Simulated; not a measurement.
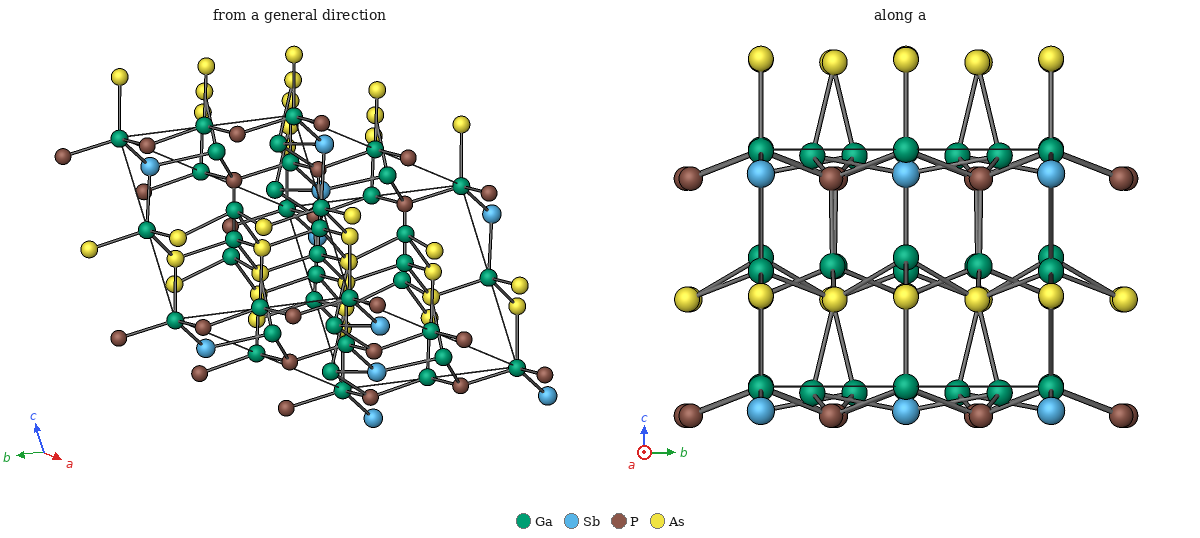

Figure: ball-and-stick view from a general direction and along the a axis. One conventional unit cell is framed, with atoms on its boundary repeated. A few atoms beyond the faces are included.

Cell dimensions are a = 13.59 Å, b = 7.84 Å, c = 7.85 Å, α = 90.00°, β = 125.25°, γ = 90.00°.

Bonding distances used: As–Ga up to 3.09 Å, Ga–P up to 2.98 Å, Ga–Sb up to 3.37 Å (cut-off distances).

The composition is Ga8SbAs4P2.

**Lattice type?**

Base-centred monoclinic.

**Give the coordination environment of P.**

Four Ga in a distorted tetrahedral arrangement at about 2.3 to 2.4 Å.

**Describe the connectivity.**

The bonds build a three-dimensional framework.

It goes back to a structure listed in the Materials Project, repeated into a supercell with a point defect put in. Later steps of the study changed the cell or its atoms. The atoms were relaxed in a fixed cell with the program, DFT PBEsol, scalar-relativistic, plane waves, PAW.

Timing: a run of the PBEsol relaxation behind this (15 atoms in its input) took 64 s on 4 threads of Intel Xeon Platinum 8259CL (Skylake/Cascade Lake), with a peak memory of 1.3 GiB. The host was shared with other jobs. The program was a development build.
